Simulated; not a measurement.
Structure data:

```yaml
crystal:
  lattice:
    - [4.05000, 0.00000, 0.00000]
    - [0.00000, 4.05000, 0.00000]
    - [0.00000, 0.00000, 4.05000]
  atoms:
    - { symbol: Gd, position: [0.00000, 0.00000, 0.00000] }
    - { symbol: Gd, position: [0.50000, 0.50000, 0.50000] }
```

Summarise the structure in words.

The element is gadolinium. Space group: Im-3m (No. 229). Lattice: body-centred cubic. Prototype: body-centred cubic (W type). The cell holds two atoms. About every Gd there are eight Gd in a cubic arrangement at 3.51 Å. The bonds build a three-dimensional framework.

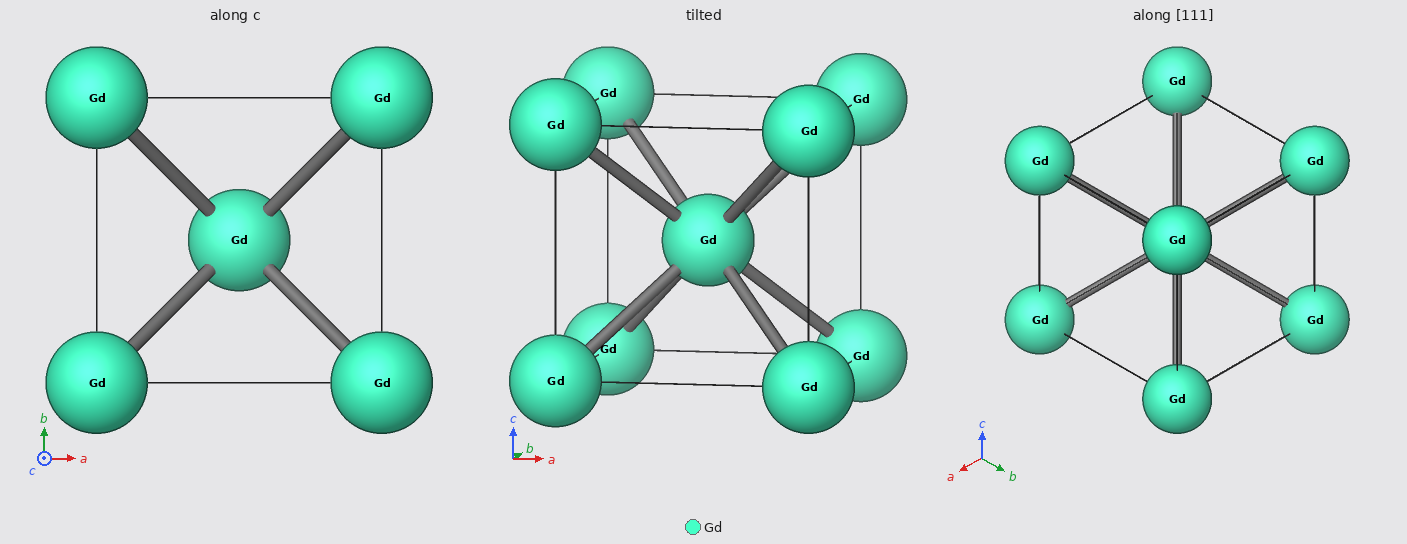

Structure drawing (ball-and-stick), viewed along the c axis, slightly off an axis and along [111]. The conventional unit cell is outlined; an atom on or near a face, edge or corner is repeated at each equivalent position.

The structure comes from a structure as deposited in the Crystallography Open Database. Earlier steps of the study may have refined or changed the cell and positions. The program was used for an electronic-structure calculation on it.

The run behind this took 1.8 s of wall time on one thread of Intel Xeon Platinum 8375C (Ice Lake), with a peak memory of 0.39 GiB. Launch command: `dft run input.yaml --threads 1 --pin off --max-ram 3072MiB --backend cpu --events-out ev --progress --plain --runs-dir out`. The host was shared, so the time is rough. The program was a development build.
